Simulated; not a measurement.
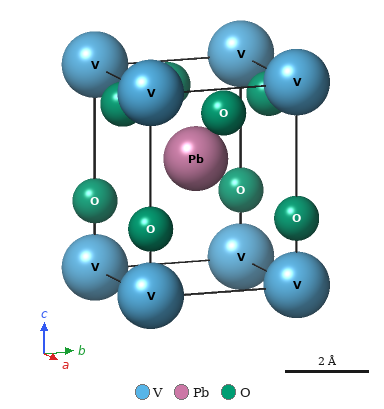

Structure drawing (spheres-only), viewed slightly off an axis. The simulation cell is drawn as a box.

```xyz
5
Lattice="3.7980 0.0000 0.0000 0.0000 3.7980 0.0000 0.0000 0.0000 5.0249" Properties=species:S:1:pos:R:3 pbc="T T T"
V     0.0000    3.7980    0.0333
Pb    1.8990    1.8990    2.9450
O     1.8990    0.0000    4.4276
O     3.7980    1.8990    4.4276
O     3.7980    3.7980    1.6836
```

Run with DFT PBE, scalar-relativistic, plane waves, PAW and these settings: a basis cut at 420 eV, k-point mesh 10×10×8, Gaussian smearing of 0.1 eV, collinear spins. The state is ferromagnetic.

**List the Bader charges.**

V +2.01 e; Pb +1.34 e; O -1.19 to -0.98 e.

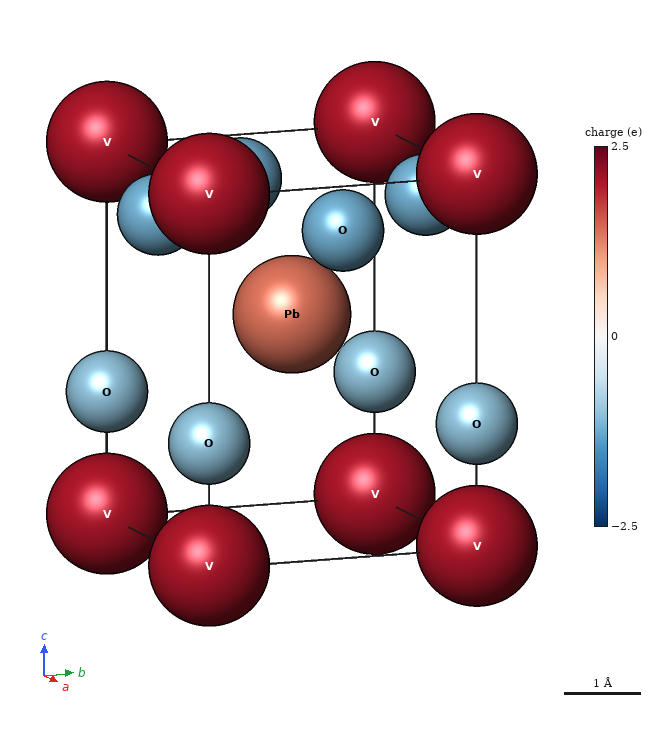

The atoms coloured by those charges.

The structure comes from a measured structure from the Crystallography Open Database. Earlier steps of the study, as a rule a relaxation of our own, may have changed the cell and positions, so they can lie some per cent off the listed ones. It went into a calculation with the program.

Timing: the run behind this (5 atoms in its input, 2 SCF iterations) took 3.8 min of wall time on one thread of Arm Neoverse V1, with a peak memory of 0.76 GiB. Launch command: `dft run input.yaml --threads 1 --pin off --max-ram 2560MiB --backend cpu --events-out ev --progress --plain --runs-dir out`. The host was shared, and the program was a development build.
